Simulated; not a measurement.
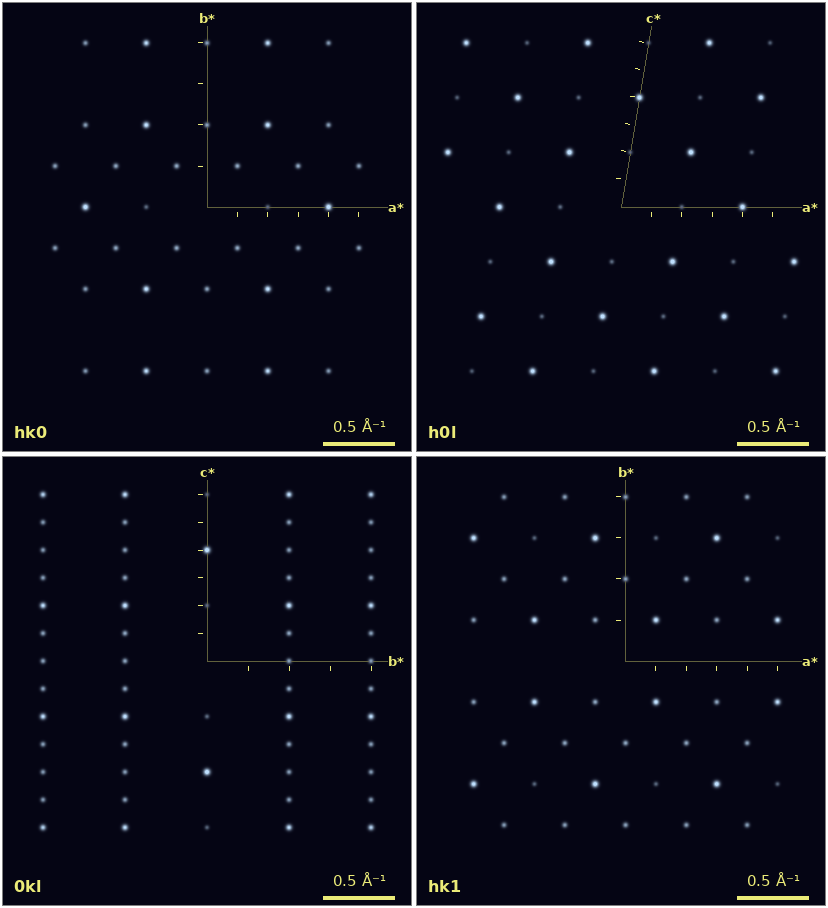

Four undistorted layers of reciprocal space, calculated for a single crystal (neutrons, kinematic |F|², B = 0.5 Å²). Tick marks count the reciprocal lattice steps of the conventional cell along each axis.

Q: Read the reciprocal cell and give the direct cell.

A: a* = 0.217, b* = 0.292, c* = 0.198 Å⁻¹, β* = 80.5°; the cell is monoclinic with a = 4.68 Å, b = 3.42 Å, c = 5.13 Å, β = 99.54°.

Q: Which reflection conditions do the layers show?

A: Reflections are present only under these conditions. hkl: h + k = 2n; hk0: h + k = 2n; h0l: h = 2n, l = 2n; 0kl: k = 2n; h00: h = 2n; 0k0: k = 2n; 00l: l = 2n. The lattice is C-centred (C). A few very weak reflections are below the display threshold.

Q: Which space groups fit?

A: The intensities have Laue symmetry 2/m (the hk0 layer shows 2mm, hk1 shows m). With these conditions the candidates are Cc (No. 9), C2/c (No. 15). Diffraction geometry alone does not choose among them; the structure has C2/c. The compound is CuO. Structure: the input geometry of an electronic-structure calculation (not necessarily at equilibrium).

Time and hardware: the calculation behind this (4 atoms in its input) needed 6.6 s of wall time on 2 threads of Intel Xeon 6975P-C (Granite Rapids), with a peak memory of 0.51 GiB. The host was shared, so the time is rough. The program was a development build.
